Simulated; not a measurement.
System: CuPd, space group Pm-3m (No. 221).

Structure:
```
CELL_PARAMETERS angstrom
2.98800 0.00000 0.00000
0.00000 2.98800 0.00000
0.00000 0.00000 2.98800
ATOMIC_POSITIONS crystal
Cu 0.00000 0.00000 0.00000
Pd 0.50000 0.50000 0.50000
```

One of the inputs:
```
crystal:
  lattice:
    - [2.988, 0.0, 0.0]
    - [0.0, 2.988, 0.0]
    - [0.0, 0.0, 2.988]
  atoms:
    - { symbol: Cu, position: [0.0, 0.0, 0.0] }
    - { symbol: Pd, position: [0.5, 0.5, 0.5] }
kpoints:
  mp_grid: { grid: [14, 14, 14] }
  band_path:
    path:
      - [0.0, 0.0, 0.0]
      - [0.0, 0.5, 0.0]
      - [0.5, 0.5, 0.0]
      - [0.0, 0.0, 0.0]
      - [0.5, 0.5, 0.5]
      - [0.0, 0.5, 0.0]
      - [0.5, 0.5, 0.5]
      - [0.5, 0.5, 0.0]
    npoints: 8
scf:
  occupations: { method: fermi_dirac, width: 0.03 }
hamiltonian:
  xc: pbe
  pseudopotentials: { kind: paw }
output:
  forces: true
  stress: true
  eigenvalues: true
  efg: { contact_densities: true }
  populations: true
  bader: true
  dos: { projected: true, de: 0.2, e_range: [-14, 8] }
```

Method: periodic Kohn-Sham DFT of a crystal at fixed atoms, scaled to the stated factor times the given cell; pressure positive in compression. Level: PBE.

method frozen-core PAW; relativity scalar; k mesh 14×14×14; occupations Fermi–Dirac; smearing width 0.03 eV; wave cutoff 420 eV; PAW set soft_2.

V(given) is 13.34 Å³/atom.

Predict the pressure against V/V(given). The V/V(given) takes the values 0.950, 0.975, 1.000, 1.025, 1.050.

The pressure falls from 14.7 GPa at V/V(given) 0.950 to −3.2 GPa at 1.050, and changes sign near 1.027. The volume at zero pressure from a fit of the pressures is 13.7 Å³/atom. The bulk modulus from that fit is 154 GPa.

```json
{"V/V(given)": "0.950", "pressure (GPa)": "14.7"}
{"V/V(given)": "0.975", "pressure (GPa)": "9.2"}
{"V/V(given)": "1.000", "pressure (GPa)": "4.4"}
{"V/V(given)": "1.025", "pressure (GPa)": "0.3"}
{"V/V(given)": "1.050", "pressure (GPa)": "-3.2"}
```

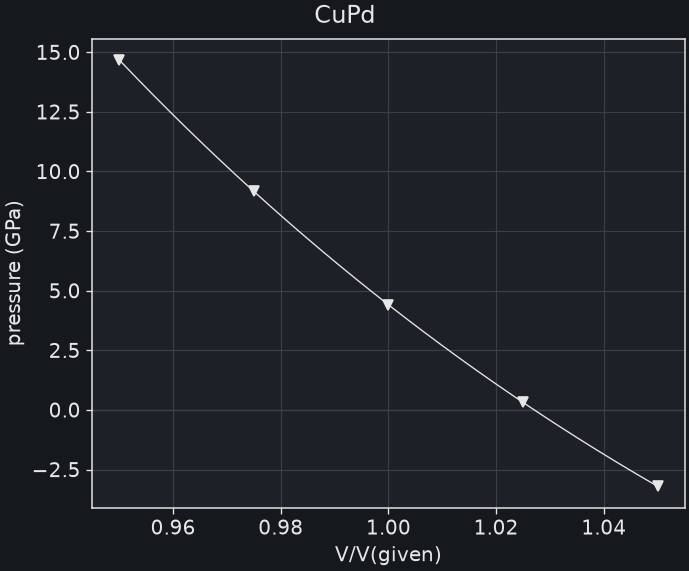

Run times: 5 timed runs behind this (inputs of 2 atoms) needed 2.7 to 11 s of wall time each (median 3 s), on one thread (processor not recorded). The program was a development build.
